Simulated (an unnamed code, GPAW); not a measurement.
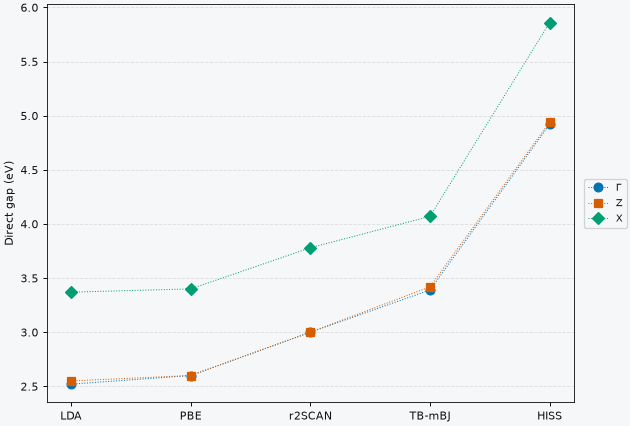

Direct gap at each named k point, by several methods on one cell of anatase TiO₂, space group I4_1/amd, 6 atoms in the primitive cell; a = 3.784 Å, c = 9.515 Å (tetragonal axes). All runs are without spin-orbit coupling and carry no moments. In reduced coordinates of the cell that was run, Z is (0.5, 0.5, −0.5) and X is (−0.5, 0.5, 0). The cell is at 5 GPa in PBE. The smallest gap is indirect or lies off these points.

| method | program | Γ (eV) | Z (eV) | X (eV) |
| --- | --- | --- | --- | --- |
| LDA | unnamed code | 2.52 | 2.55 | 3.37 |
| PBE | unnamed code | 2.60 | 2.60 | 3.40 |
| r2SCAN | unnamed code | 3.00 | 3.00 | 3.78 |
| TB-mBJ | GPAW | 3.39 | 3.42 | 4.07 |
| HISS | unnamed code | 4.92 | 4.94 | 5.86 |

### One method is left out: B3LYP. Predict its row. It was run as: B3LYP, unnamed-code PAW, 6×6×6 k mesh, 420 eV cutoff, Fermi-Dirac smearing of 0.05 eV (unnamed code).

Exact exchange opens the gap over the semilocal values shown, the highest of which is 3.39 eV (TB-mBJ) at Γ. B3LYP gives 4.36 eV at Γ, 4.41 eV at Z and 5.28 eV at X, which is +1.76 eV from PBE at Γ.

### Does B3LYP open these direct gaps by one amount over PBE?

The shifts are +1.76 eV at Γ, +1.81 eV at Z and +1.88 eV at X, and at points that aren't plotted +1.94 eV (N): over the named points that both runs hold, a spread of 0.18 eV on a mean of 1.85 eV, so one shift describes them well.

### How do the methods rank at Γ?

From low to high: LDA 2.52, PBE 2.60, r2SCAN 3.00, TB-mBJ 3.39, B3LYP 4.36, HISS 4.92 eV.

Settings. LDA: PseudoDojo standard (LDA files), 10×10×10 k mesh, 1143 eV cutoff, Fermi-Dirac smearing of 0.05 eV (unnamed code). PBE: unnamed-code PAW, 10×10×10 k mesh, 420 eV cutoff, Fermi-Dirac smearing of 0.05 eV (unnamed code). r2SCAN: unnamed-code PAW, 10×10×10 k mesh, 500 eV cutoff, Fermi-Dirac smearing of 0.05 eV (unnamed code). TB-mBJ: GPAW PAW data sets for LDA (gpaw-data 1.2.1), 8×8×8 k mesh, 800 eV cutoff, Fermi-Dirac smearing of 0.05 eV (GPAW). HISS: unnamed-code PAW, 6×6×6 k mesh, 420 eV cutoff, Fermi-Dirac smearing of 0.05 eV (unnamed code).

These are six of the 21 methods that were run on this cell. Runs that lie over 0.07 eV from the median of the programs for their method weren't drawn. The runs come from different programs and meshes, which adds differences of its own. r2SCAN, TB-mBJ, B3LYP and HISS: the PAW data sets were made with another functional. LDA, GGA and most meta-GGA functionals understate gaps. B3LYP and HISS: the k mesh is thin for exact exchange. TB-mBJ: this is a model potential built to give gaps, with no total energy. Over all k points computed the smallest gap is 2.06 eV in LDA (mesh alone), 2.14 eV in PBE (mesh alone), 2.50 eV in r2SCAN, 3.01 eV in TB-mBJ (mesh alone), 3.92 eV in B3LYP (mesh alone) and 4.42 eV in HISS (mesh alone). In reduced coordinates of the cell that was run, N is (0, 0.5, −0.5).

Wall time of the runs with 6 atoms in the input: PBE single point in the unnamed code, 6.5 s on 2 threads; LDA single point in the unnamed code, 20 s on 2 threads; r2SCAN band structure in the unnamed code, 69 s on 2 threads; B3LYP single point in the unnamed code, 71 s on 2 threads; HISS single point in the unnamed code, 73 s on 2 threads. They ran on various Arm Neoverse and Intel Xeon processors. The times give a sense of scale, and aren't a controlled comparison. The hosts were shared, and the unnamed code was a development build.
